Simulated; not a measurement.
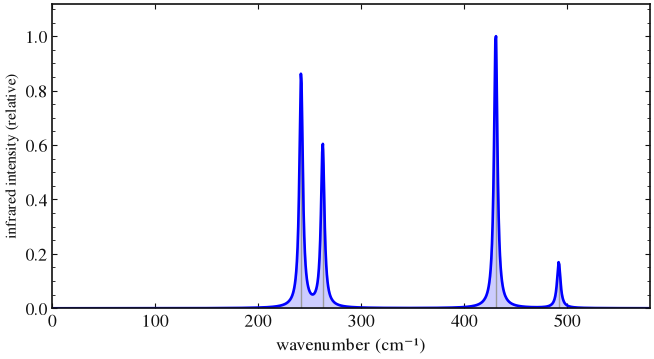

The plot gives the computed infrared spectrum of the zone-centre phonons for YOF, space group R-3m (No. 166). Lines are broadened by Lorentzians of 4 cm⁻¹ full width; the spectrum is scaled to its strongest line. These are zero-field (TO) frequencies; inactive modes don't show.

The given structure:
```
CELL_PARAMETERS angstrom
1.86881 1.07896 6.19131
-1.86881 1.07896 6.19131
0.00000 -2.15792 6.19131
ATOMIC_POSITIONS crystal
Y 0.24180 0.24180 0.24180
Y 0.75820 0.75820 0.75820
O 0.12120 0.12120 0.12120
O 0.87880 0.87880 0.87880
F 0.36958 0.36958 0.36958
F 0.63042 0.63042 0.63042
```

Computed with an electronic-structure code: infrared-active and silent optical phonons at the zone centre of an insulator with atoms at rest in the given cell, intensity summed over the level, zero macroscopic field, imaginary frequencies are negative; PAW. Level: LDA, no spin polarisation.

```
    setting   value
wave cutoff  420 eV
     k mesh   6×6×6
occupations   fixed
   pressure   0 GPa
```

**Which are the strongest infrared lines?**

The strongest infrared line is at 431.0 cm⁻¹, followed by 242.0 (85 % of it), 263.0 (59 % of it) and 492.2 (17 % of it).

The LDA phonon run behind this took 51 s on 2 threads of AMD EPYC 9R45 (Zen 5), with a peak memory of 0.98 GiB. Launch command: `dft run input.yaml --threads 2 --pin off --max-ram 7168MiB --backend cpu --events-out ev --progress --plain --runs-dir out`. The host was shared with other jobs. The program was a development build.
